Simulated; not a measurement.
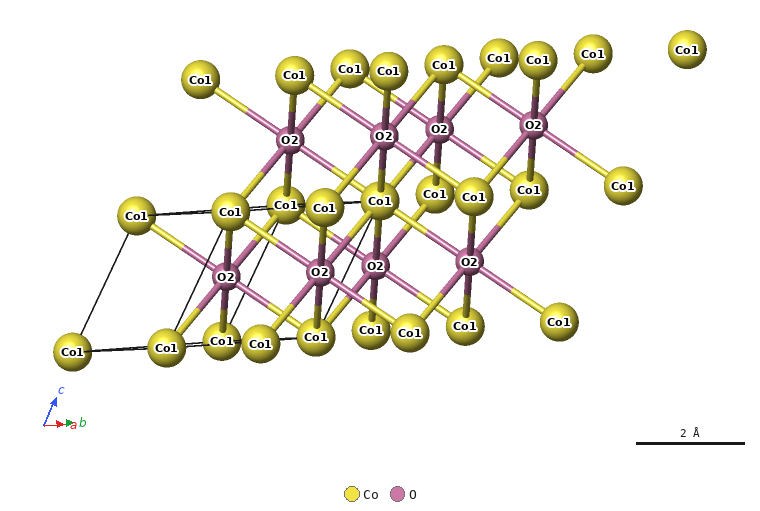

The structure (ball-and-stick view of the reduced cell, repeated 2 × 2 × 2, seen at an oblique angle; atoms are numbered from 1 in the order of the input). An atom can appear more than once, as a periodic image. Near neighbours in the periodic cell (some may lie outside the picture): Co has 6 O at 2.08 Å; O has 6 Co at 2.08 Å.

# Two runs on CoO

System: CoO (R-3m, 2 atoms in the cell).
Method of run A: DFT, RPBE, plane waves, PAW, spin-polarised.

The structure derives from an entry of the Crystallography Open Database. Text and figures count atoms from 1; the logs count them from 0 in places.

## Input, run A
```yaml
crystal:
  lattice:
    - [3.0358717159, -5.5e-09, -0.0002390726]
    - [-1.5179358626, 2.6291420367, 0.0]
    - [1.5177530802, 0.8762751494, 2.2344990563]
  atoms:
    - { symbol: Co, position: [0.0, 0.0, 0.0], spin: 2.51 }
    - { symbol: O, position: [0.0, 0.5, 0.5], spin: 0.3 }
kpoints:
  mp_grid: { grid: [12, 12, 15] }
hamiltonian:
  xc: rpbe
scf:
  occupations: { method: gaussian, width: 0.1 }
output:
  forces: true
  eigenvalues: true
  stress: true
magnetization:
  spin_polarized: true
```

Command:
```bash
dft run input.yaml --threads 2 --pin off --max-ram 5120MiB --backend cpu --events-out ev --progress --plain --runs-dir out
```

Hardware: 2 threads of AMD EPYC (Zen 3), 189 GiB of memory available, shared host.

## Output, shortened to warnings, some set-up lines, iterations and results (run A)
```
Basis set: ecut = 420 eV, 337 PW (Γ), exchange–correlation on 48×48×40 points (8 copies of the dense FFT grid, shifted against one another)
Symmetry: 4 space group operations
k-points: 589 of 2160
Initial density: superposition of atomic densities (chi_scale 0.1, normalization cell, long waves kept (reshape's long-wave potential 0.00 eV rms))
[...]
SCF iter   1: F=—  HF=-5697.007184 eV  |F-HF|=—  |Δ(HF+E_count)|=         —  Δρ=1.78e-1 (↑8.30e-2 ↓1.78e-1)  dr2=7.92e0  dr2_m=7.49e-1  M=1.831 μB ∫|m|=1.831 μB  β_m=0.30  …
SCF iter   2: F=—  HF=-5697.209655 eV  |F-HF|=—  |Δ(HF+E_count)|=   2.02e-1  Δρ=6.85e-2 (↑3.69e-2 ↓6.85e-2)  dr2=1.55e0  dr2_m=9.86e-2  M=2.104 μB ∫|m|=2.105 μB  β_m=0.39  …
SCF iter   3: F=—  HF=-5697.845357 eV  |F-HF|=—  |Δ(HF+E_count)|=   6.36e-1  Δρ=3.74e-2 (↑2.37e-2 ↓3.74e-2)  dr2=1.01e-1  dr2_m=8.55e-2  M=2.411 μB ∫|m|=2.415 μB  β_m=0.55  …
SCF iter   4: F=—  HF=-5698.475540 eV  |F-HF|=—  |Δ(HF+E_count)|=   6.30e-1  Δρ=4.74e-2 (↑1.45e-2 ↓4.74e-2)  dr2=1.77e-1  dr2_m=1.21e-1  M=2.588 μB ∫|m|=2.597 μB  β_m=0.77  …
SCF iter   5: F=—  HF=-5698.668230 eV  |F-HF|=—  |Δ(HF+E_count)|=   1.93e-1  Δρ=2.05e-2 (↑2.01e-2 ↓2.05e-2)  dr2=7.21e-2  dr2_m=4.82e-2  M=2.712 μB ∫|m|=2.725 μB  β_m=0.79  …
SCF iter   6: F=—  HF=-5698.687898 eV  |F-HF|=—  |Δ(HF+E_count)|=   1.97e-2  Δρ=1.30e-2 (↑4.74e-3 ↓1.30e-2)  dr2=1.33e-2  dr2_m=1.10e-2  M=2.693 μB ∫|m|=2.711 μB  β_m=0.79  …
SCF iter   7: F=—  HF=-5698.691061 eV  |F-HF|=—  |Δ(HF+E_count)|=   3.16e-3  Δρ=6.27e-3 (↑1.61e-3 ↓6.27e-3)  dr2=4.53e-3  dr2_m=1.81e-3  M=2.673 μB ∫|m|=2.690 μB  β_m=0.87  …
SCF iter   8: F=—  HF=-5698.690806 eV  |F-HF|=—  |Δ(HF+E_count)|=   2.55e-4  Δρ=4.68e-4 (↑3.30e-4 ↓4.68e-4)  dr2=4.20e-6  dr2_m=2.04e-5  M=2.676 μB ∫|m|=2.693 μB  β_m=0.94  …
SCF iter   9: F=—  HF=-5698.690866 eV  |F-HF|=—  |Δ(HF+E_count)|=   5.95e-5  Δρ=5.89e-4 (↑4.32e-4 ↓5.89e-4)  dr2=1.00e-5  dr2_m=3.80e-5  M=2.680 μB ∫|m|=2.697 μB  β_m=0.94  …
SCF iter  10: F=—  HF=-5698.690873 eV  |F-HF|=—  |Δ(HF+E_count)|=   7.16e-6  Δρ=9.72e-4 (↑7.51e-4 ↓9.72e-4)  dr2=3.82e-5  dr2_m=1.09e-4  M=2.685 μB ∫|m|=2.702 μB  β_m=0.81  …
SCF iter  11: F=—  HF=-5698.690875 eV  |F-HF|=—  |Δ(HF+E_count)|=   1.62e-6  Δρ=2.06e-4 (↑1.04e-4 ↓2.06e-4)  dr2=1.42e-6  dr2_m=3.51e-6  M=2.682 μB ∫|m|=2.699 μB  β_m=0.90  …
SCF iter  12: F=—  HF=-5698.690876 eV  |F-HF|=—  |Δ(HF+E_count)|=   1.44e-6  Δρ=1.92e-5 (↑6.36e-6 ↓1.92e-5)  dr2=4.92e-8  dr2_m=1.50e-8  M=2.682 μB ∫|m|=2.699 μB  β_m=0.88  …
SCF iter  13: F=-5698.690876 eV  HF=-5698.690876 eV  |F-HF|=1.60e-8  |Δ(HF+E_count)|=   1.25e-8  Δρ=1.35e-5 (↑8.26e-6 ↓1.35e-5)  dr2=2.04e-8  dr2_m=1.51e-8  M=2.682 μB …
SCF 1 converged in 13 iterations: F = -5698.690876 eV  dr2 = 2.04e-8
SCF converged after 13 iterations
Magnetization: 2.6824 μB (12.8412 up, 10.1588 down)
Absolute magnetization: 2.6995 μB (∫|ρ↑−ρ↓|, with the PAW one-centre terms)
Spin contamination: 0.0122 ħ² per cell (⟨S²⟩ above its minimum at these occupations)
Per-site moments (μB) at R_I (Å): [(2.3094089673272897, 0.8573883626589875), (0.2588880353864486, 0.8573883626589875)]
Free energy (F): -5698.690876 eV
Harris-Foulkes:  -5698.690876 eV  (|F-HF|=1.60e-8)
Internal energy: -5698.674318 eV  (E = F + TS)
E sigma→0 (E₀):  -5698.682597 eV
Entropy (-TS):   -0.016558 eV (-8.279 meV/atom)
Fermi energy:    15.641604 eV
--- Per-component energies (eV) ---
  E_band       = -269.983412
  E_kinetic    = 621.256046
  E_local      = -3312.066032  (includes V_loc(G=0)·N_el)
  E_nonlocal   = 513.311614
  E_hartree    = 1366.084102
  E_xc         = -230.229071
  E_vxc        = -295.386073  (∫ρ·V_xc dr)
  E_paw        = -1683.972183  (= ΣΔE_a)
  E_vpaw       = -529.273633  (= ΣTr[D̂ρ^β])
  E_aug_tail   = 0.002467  (compensation charges beyond the density's cutoff)
  E_ewald      = -2972.994040
  E_core_change = -0.067221  (= ΣΔE_core)
  E_smearing   = -0.016558  (= −TS)
  E_closure    = -0.000000  (closes the sum)
  Σ components = -5698.690876   (vs F -5698.690876, Δ=0.00e0)
--- Forces (eV/Å), atoms counted from 1 ---
  atom   1  Co     0.00000000     0.00000000     0.00000000
  atom   2  O      0.00000000     0.00000000     0.00000000
  max |Σ_I F_I| component: 0.00e0 eV/Å
--- Stress (GPa, compression-positive) ---
       18.950462       0.003475       0.005094
        0.003475      18.946450       0.002941
        0.005068       0.002926      16.854685
  P = ⅓ Tr σ = 18.2505 GPa (182.505 kbar)
```

The input of run B differs as follows (lines with − go, lines with + come):
```diff
+basis:
+  ecutwfc: 420
-  xc: rpbe
+  xc: pbesol
+  populations: true
```

Predict how the results change.

The total energies belong to different methods, so their difference says nothing on which is more stable or more accurate. The pressure goes from 18.25 to 0.89 GPa. The functional changes from RPBE to PBEsol. The SCF takes 12 iterations against 13.

## Output, shortened to warnings, some set-up lines, iterations and results (run B)
```
Basis set: ecut = 420 eV, 337 PW (Γ), exchange–correlation on 48×48×40 points (8 copies of the dense FFT grid, shifted against one another)
Symmetry: 4 space group operations
k-points: 589 of 2160
Initial density: superposition of atomic densities (chi_scale 0.1, normalization cell, long waves kept (reshape's long-wave potential 0.00 eV rms))
[...]
SCF iter   1: F=—  HF=-5650.835409 eV  |F-HF|=—  |Δ(HF+E_count)|=         —  Δρ=1.78e-1 (↑8.27e-2 ↓1.78e-1)  dr2=7.62e0  dr2_m=8.90e-1  M=1.772 μB ∫|m|=1.772 μB  β_m=0.30  …
SCF iter   2: F=—  HF=-5651.016779 eV  |F-HF|=—  |Δ(HF+E_count)|=   1.81e-1  Δρ=7.23e-2 (↑3.86e-2 ↓7.23e-2)  dr2=1.60e0  dr2_m=1.52e-1  M=2.016 μB ∫|m|=2.017 μB  β_m=0.40  …
SCF iter   3: F=—  HF=-5651.571778 eV  |F-HF|=—  |Δ(HF+E_count)|=   5.55e-1  Δρ=3.51e-2 (↑2.47e-2 ↓3.51e-2)  dr2=8.80e-2  dr2_m=8.69e-2  M=2.370 μB ∫|m|=2.374 μB  β_m=0.50  …
SCF iter   4: F=—  HF=-5652.050349 eV  |F-HF|=—  |Δ(HF+E_count)|=   4.79e-1  Δρ=4.65e-2 (↑1.74e-2 ↓4.65e-2)  dr2=1.70e-1  dr2_m=1.25e-1  M=2.533 μB ∫|m|=2.540 μB  β_m=0.75  …
SCF iter   5: F=—  HF=-5652.280559 eV  |F-HF|=—  |Δ(HF+E_count)|=   2.30e-1  Δρ=2.32e-2 (↑2.32e-2 ↓1.96e-2)  dr2=6.31e-2  dr2_m=5.82e-2  M=2.683 μB ∫|m|=2.694 μB  β_m=0.78  …
SCF iter   6: F=—  HF=-5652.306559 eV  |F-HF|=—  |Δ(HF+E_count)|=   2.60e-2  Δρ=1.27e-2 (↑2.73e-3 ↓1.27e-2)  dr2=1.92e-2  dr2_m=6.60e-3  M=2.684 μB ∫|m|=2.699 μB  β_m=0.84  …
SCF iter   7: F=—  HF=-5652.308502 eV  |F-HF|=—  |Δ(HF+E_count)|=   1.94e-3  Δρ=3.46e-3 (↑1.41e-3 ↓3.46e-3)  dr2=2.53e-3  dr2_m=1.95e-4  M=2.673 μB ∫|m|=2.688 μB  β_m=0.76  …
SCF iter   8: F=—  HF=-5652.308334 eV  |F-HF|=—  |Δ(HF+E_count)|=   1.67e-4  Δρ=5.77e-4 (↑5.77e-4 ↓4.54e-4)  dr2=3.06e-6  dr2_m=4.12e-5  M=2.679 μB ∫|m|=2.693 μB  β_m=0.88  …
SCF iter   9: F=—  HF=-5652.308341 eV  |F-HF|=—  |Δ(HF+E_count)|=   6.96e-6  Δρ=2.28e-4 (↑8.96e-5 ↓2.28e-4)  dr2=3.30e-6  dr2_m=3.82e-6  M=2.678 μB ∫|m|=2.693 μB  β_m=0.84  …
SCF iter  10: F=—  HF=-5652.308341 eV  |F-HF|=—  |Δ(HF+E_count)|=   3.25e-7  Δρ=6.42e-5 (↑4.12e-5 ↓6.42e-5)  dr2=1.88e-7  dr2_m=4.11e-7  M=2.678 μB ∫|m|=2.693 μB  β_m=0.92  …
SCF iter  11: F=—  HF=-5652.308341 eV  |F-HF|=—  |Δ(HF+E_count)|=   3.88e-8  Δρ=6.16e-6 (↑1.56e-6 ↓6.16e-6)  dr2=2.08e-9  dr2_m=2.02e-9  M=2.679 μB ∫|m|=2.693 μB  β_m=0.95  …
SCF iter  12: F=-5652.308341 eV  HF=-5652.308341 eV  |F-HF|=3.38e-9  |Δ(HF+E_count)|=  1.25e-10  Δρ=5.51e-6 (↑2.11e-6 ↓5.51e-6)  dr2=4.09e-9  dr2_m=1.69e-9  M=2.679 μB …
SCF 1 converged in 12 iterations: F = -5652.308341 eV  dr2 = 4.09e-9
SCF converged after 12 iterations
Magnetization: 2.6786 μB (12.8393 up, 10.1607 down)
Absolute magnetization: 2.6932 μB (∫|ρ↑−ρ↓|, with the PAW one-centre terms)
Spin contamination: 0.0108 ħ² per cell (⟨S²⟩ above its minimum at these occupations)
Per-site moments (μB) at R_I (Å): [(2.285929415886216, 0.8573883626589875), (0.2765667082717858, 0.8573883626589875)]
Free energy (F): -5652.308341 eV
Harris-Foulkes:  -5652.308341 eV  (|F-HF|=3.38e-9)
Internal energy: -5652.291813 eV  (E = F + TS)
E sigma→0 (E₀):  -5652.300077 eV
Entropy (-TS):   -0.016528 eV (-8.264 meV/atom)
Fermi energy:    15.401214 eV
--- Per-component energies (eV) ---
  E_band       = -274.203163
  E_kinetic    = 620.080304
  E_local      = -3309.950382  (includes V_loc(G=0)·N_el)
  E_nonlocal   = 515.673639
  E_hartree    = 1360.425515
  E_xc         = -227.251329
  E_vxc        = -293.628733  (∫ρ·V_xc dr)
  E_paw        = -1638.501662  (= ΣΔE_a)
  E_vpaw       = -527.228717  (= ΣTr[D̂ρ^β])
  E_aug_tail   = 0.002436  (compensation charges beyond the density's cutoff)
  E_ewald      = -2972.994040
  E_core_change = 0.223707  (= ΣΔE_core)
  E_smearing   = -0.016528  (= −TS)
  E_closure    = -0.000000  (closes the sum)
  Σ components = -5652.308341   (vs F -5652.308341, Δ=0.00e0)
--- Forces (eV/Å), atoms counted from 1 ---
  atom   1  Co     0.00000000     0.00000000     0.00000000
  atom   2  O      0.00000000     0.00000000     0.00000000
  max |Σ_I F_I| component: 0.00e0 eV/Å
--- Stress (GPa, compression-positive) ---
        1.333154      -0.003458      -0.002761
       -0.003458       1.337148      -0.001594
       -0.002762      -0.001595      -0.011614
  P = ⅓ Tr σ = 0.8862 GPa (8.862 kbar)
--- Löwdin populations: 2 sites ---
  site symbol       q [e]    m [muB]
     0     Co     15.9646     2.3250
     1      O      6.9107     0.3588
  spilling = 0.005423 (of n_electrons = 23.000000)
```

## The two runs side by side

| quantity | run A | run B |
| --- | --- | --- |
| outcome | converged | converged |
| free energy per atom (eV) | −2849.3454 | −2826.1542 |
| energy per atom, smearing taken to zero (eV) | −2849.3413 | −2826.1500 |
| gap on the mesh (eV) | 0.00 | 0.00 |
| net moment of the cell (μB) | 2.68 | 2.68 |
| absolute moment of the cell (μB) | 2.70 | 2.69 |
| pressure (GPa) | 18.25 | 0.89 |
| largest force (eV/Å) | 0.000 | 0.000 |
| SCF iterations | 13 | 12 |
| irreducible k-points | 589 | 589 |
| plane waves at Γ | 337 | 337 |
| wall time (shared host) | 63 s | 59 s |

For run A: The cell is under a pressure of 18.3 GPa at this level, so it is not at its volume of zero pressure.
